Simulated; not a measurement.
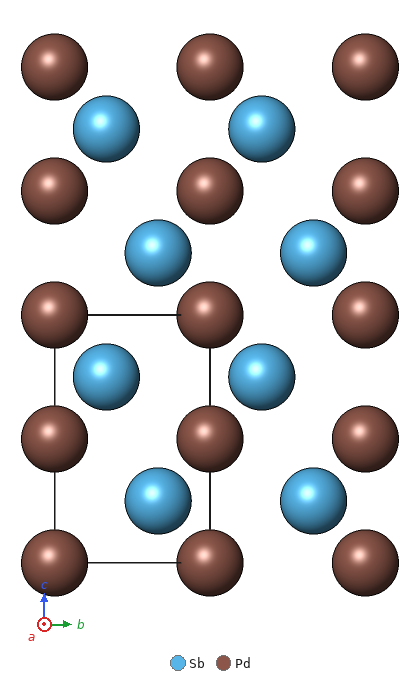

Projection along an edge of the hexagonal mesh, stacking direction c upwards. Every atom sits on one of the three columns of the mesh; call them A, B, C in the order in which they first turn up. The sequence starts with the first layer at or above the cell's origin.

SbPd. Coordinates: a calculation's input that goes back to an entry of the Crystallography Open Database (an earlier step may have relaxed or displaced it).

List the layers of one repeat.

Pd(A) – Sb(B) – Pd(A) – Sb(C) (four layers in 5.66 Å).

How are the Sb layers alone stacked?

Sb layers alone: BC, the hexagonal close-packed type.

Which positions between or in the Sb layers do the other atoms fill?

Pd: two octahedral sites, counted in one hexagonal cell.

The HSE06 single point behind this (4 atoms in its input) took 18 s of wall time on 4 threads (processor not recorded). The program was a development build.
